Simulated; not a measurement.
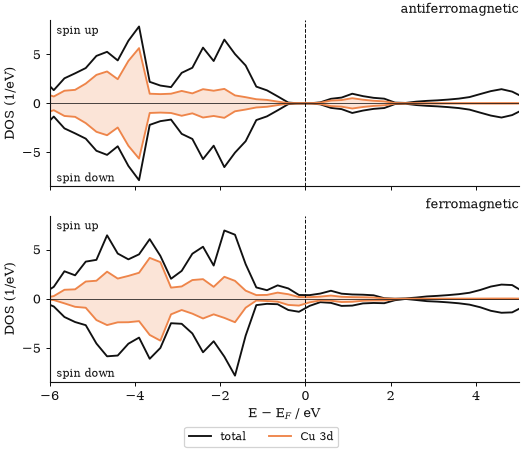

Spin-resolved densities of states of CaCuO₂, space group P4/mmm, 8 atoms in the cell, a database entry, rescaled, in two magnetic states on the same cell (spin down negative; each from its own Fermi level). DFT with PBE, PAW plane waves, Ueff = 3.87 eV on Cu d; Ueff = 3.46 eV on O p, spin-polarised, 5×5×5 k mesh, 420 eV cutoff, Fermi-Dirac smearing of 0.1 eV.

Q: How does the magnetic order change the electronic structure?

A: Antiferromagnetic: net moment 0.0 μB, local moments 1.4 μB in all, gap 0.61 eV; ferromagnetic: net moment 0.3 μB, local moments 0.3 μB in all, metal.

Q: Which of these states is lowest in energy?

A: The antiferromagnetic one; the ferromagnetic state lies 23 meV an atom higher. Other orders weren't compared here.

Cost: of two timed runs behind this (inputs of 8 atoms), the shorter took 98 s of wall time and the longer 2.3 min, on one thread (processor not recorded). The program was a development build.
